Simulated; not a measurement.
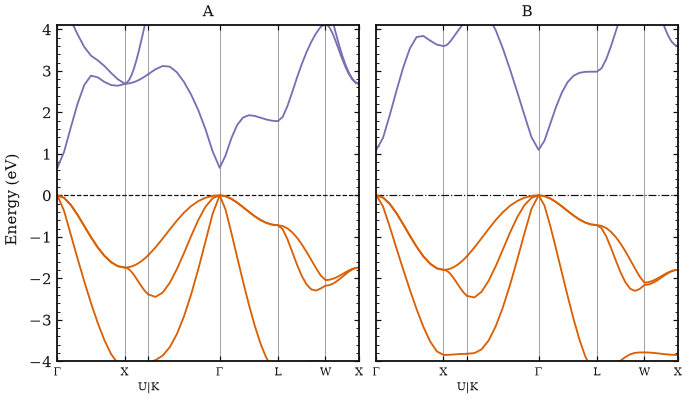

Band structures of two compounds with space group F-43m and 2 atoms in the cell that differ in one element, each in its own cell. Zero is the valence-band top, or the Fermi level for a metal. Method: DFT, PBE, plane waves, PAW, no spin polarisation.

Which panel is which compound? They are CdS and CdTe.

A is CdTe; B is CdS. Gaps along the path: CdS 1.10 eV (direct), at 25.4 Å³ per atom; CdTe 0.66 eV (direct), at 35.3 Å³ per atom. Going from S to the heavier Te narrows the gap by 0.43 eV.

Spin-orbit coupling is left out, which matters for Te.

Timing: of two timed runs behind this (PBE band structure; inputs of 2 atoms), the shorter took 1.7 s of wall time and the longer 3.4 s, on 2 threads of Arm Neoverse V2. The hosts were shared, and the program was a development build.
